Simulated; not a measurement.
SrO

```
CELL_PARAMETERS angstrom
0.00000 -2.51117 -2.51117
-2.51117 0.00000 -2.51117
2.51117 2.51117 -5.02234
ATOMIC_POSITIONS crystal
Sr 0.99836 0.99836 0.99836
Sr 0.49836 0.49836 0.49836
O 0.75895 0.75895 0.75895
O 0.25895 0.25895 0.25895
```

Space group I4mm; changed on purpose from its base cell (mode 8 frozen in at -0.091 Å, equal normal strain along x, y and z -0.0083); not relaxed (largest force 0.3 eV/Å); computed pressure about 3 GPa in this cell.

The calculation used DFT LDA, scalar-relativistic, plane waves, PAW.

Q: Predict the valence pseudo-density and electron localisation function between the atoms.

A: Sr–O (2.40 Å): ρ at the midpoint is about 0.34 e/Å³; the ELF peaks at about 0.80 in the valence shell of O, 0.6 Å from its nucleus, and drops to about 0.10 between the two atoms (a largely ionic contact).
Sr–O (2.51 Å): ρ at the midpoint is about 0.27 e/Å³; the ELF is about 0.10 at the midpoint: an ionic contact with no shared pair.
Sr–O (2.62 Å): the density is about 0.22 e/Å³ at the midpoint; the ELF is about 0.10 at the midpoint: a largely ionic contact.

Q: Does the calculation make it a metal, or give it a gap?

A: It is gapped, with a Kohn–Sham gap of 3.2 eV on the k-point mesh (the band edges may lie off the mesh, which would make the gap smaller).

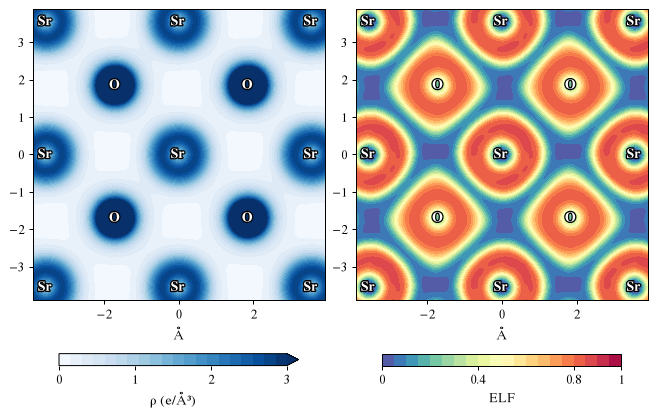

Computed valence pseudo-density and electron localisation function on the (101̄) plane of the calculation cell, in this order. 

Core electrons are frozen (PAW), and the valence fields are smoothed inside the atomic spheres.

Time and hardware: the LDA single point behind this (4 atoms in its input) took 71 s of wall time on one thread of Arm Neoverse N1, with a peak memory of 0.53 GiB. Launch command: `dft run input.yaml --threads 1 --pin off --max-ram 2048MiB --backend cpu --events-out ev --progress --plain --runs-dir out`. The host was shared, so the time is rough. The program was a development build.
